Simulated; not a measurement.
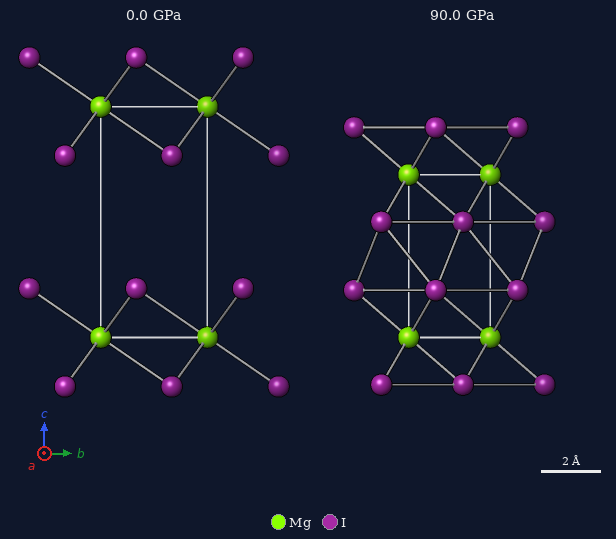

Crystalline MgI2 (set up in P-3m1), relaxed (cell and atoms) at several target pressures. The picture shows the first and the last member. A ball-and-stick model of the cell of the calculation, seen along the a axis.

Computed with an electronic-structure code: DFT PBE, scalar-relativistic, plane waves, PAW. (plane-wave cutoff 420 eV; k-point mesh 6 × 6 × 4 at 0.0 to 25.0, 12 × 12 × 6 at 50.0 and 90.0 GPa; occupations gaussian; smearing width 0.02 eV; no spin polarisation; cell and atoms relaxed; force threshold 0.008 eV/Å)

```
pressure (GPa)  volume (Å³/atom)  a (Å)  c (Å)  band gap (eV)
           0.0            40.242  4.208  7.874           3.63
           1.0            34.677  4.154  6.961           3.56
           4.0                 ?      ?      ?              ?
          12.0            26.194  3.840  6.155           2.95
          25.0            22.753  3.644  5.936           2.46
          50.0            19.345  3.417  5.739           1.60
          90.0            16.542  3.212  5.553           0.50
```

Fill in the missing row.

Answer. Murnaghan's form V = V₀(1 + B′P/B₀)^(−1/B′), with V₀ = 40.242 Å³ from the row at zero pressure, fits the other rows with B₀ = 6.0 GPa and B′ = 5.24 (largest miss 1.022 Å³). At 4.0 GPa it gives 40.242 × (1 + 5.24 × 4.0/6.0)^(−1/5.24) = 30.210 Å³ per atom. One smooth curve fits the rows poorly, so the structure changes its way of compressing along the series. The calculation gives 30.622 Å³/atom (a = 4.039 Å, c = 6.504 Å). The estimate is 0.412 Å³/atom too low. For the gap a parabola through the rows 0.0, 1.0, 12.0 gives 3.36 eV, and the calculation 3.32 eV (semilocal gaps, lower than measured ones as a rule). From the first member to the last: I–I 5.139 → 2.979 Å, I–I 4.208 → 3.212 Å, I–Mg 2.950 → 2.456 Å.

The whole series:

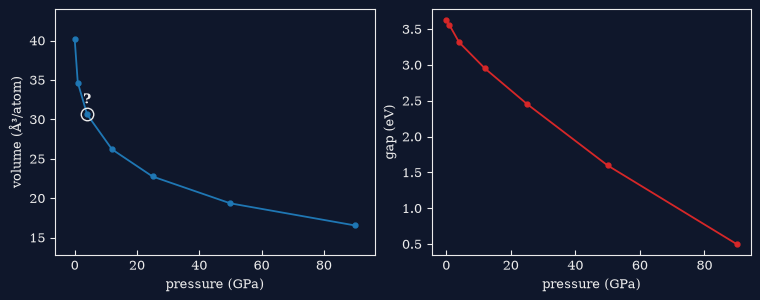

Whether another phase lies lower wasn't checked.

Limits of the set-up: without a dispersion correction the spacing of layers or molecules that only dispersion holds together is unreliable.

Cost: 7 of the runs behind this (inputs of 3 atoms) needed 10 to 77 s of wall time each (median 26 s), on one thread of Arm Neoverse V1 or Arm Neoverse V2. Of these: PBE cell relaxation, 10 s. Launch command: `dft run input.yaml --threads 1 --pin off --max-ram 2560MiB --backend cpu --events-out ev --progress --plain --runs-dir out`. The hosts were shared, so the times are rough. The program was a development build.
